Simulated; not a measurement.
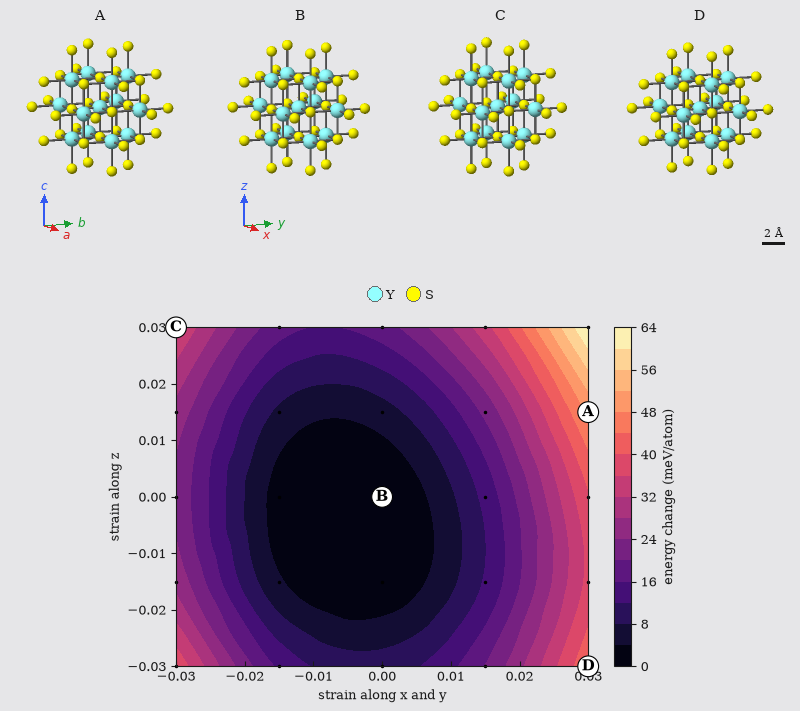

A scan of a crystal of YS (Fm-3m): the cell is strained equally along x and y and separately along z, with the atoms kept at their fractional coordinates. x, y and z are the Cartesian axes of the input. The map is interpolated between the computed points (dots). The lettered frames are marked on it. The picture is a ball-and-stick view of the conventional cell (4 times the calculation's cell), seen slightly off an axis. Lengths and directions refer to the drawn axes.

Theory: DFT PBEsol, scalar-relativistic, plane waves, PAW. Set-up: plane-wave cutoff 420 eV; k-point mesh 16 × 16 × 16; occupations gaussian; smearing width 0.15 eV; no spin polarisation. Energies (free energies at the smearing named) are counted from the cell as listed in its source, which wasn't relaxed.

> Where is the lowest point of the map, and what else does it tell?

In pairs of (strain along x and y; strain along z): the lowest computed point lies at (0.000, 0.000) (0.0 meV/atom), the highest at (0.030, 0.030) (63.8 meV/atom). The valley is tilted: raising the in-plane strain is made harder by raising the strain along z (cross term 0.14 of the geometric mean of the two curvatures). Over the ranges scanned the energy rises more along the first axis, the in-plane strain. The pressure runs from −8.6 GPa at (0.030, 0.030) to 9.3 GPa at (−0.030, −0.030). The frames lie at A (0.030, 0.015): 48.8 meV/atom, B (0.000, 0.000): 0.0 meV/atom, C (−0.030, 0.030): 35.7 meV/atom, D (0.030, −0.030): 43.2 meV/atom.

Timing: 25 of the runs behind this (PBEsol single point; inputs of 2 atoms) took 4.6 to 16 s of wall time each (median 11 s), on one thread of Arm Neoverse V1. Launch command: `dft run input.yaml --threads 1 --pin off --max-ram 2560MiB --backend cpu --events-out ev --progress --plain --runs-dir out`. The hosts were shared, so the times are rough. The program was a development build.
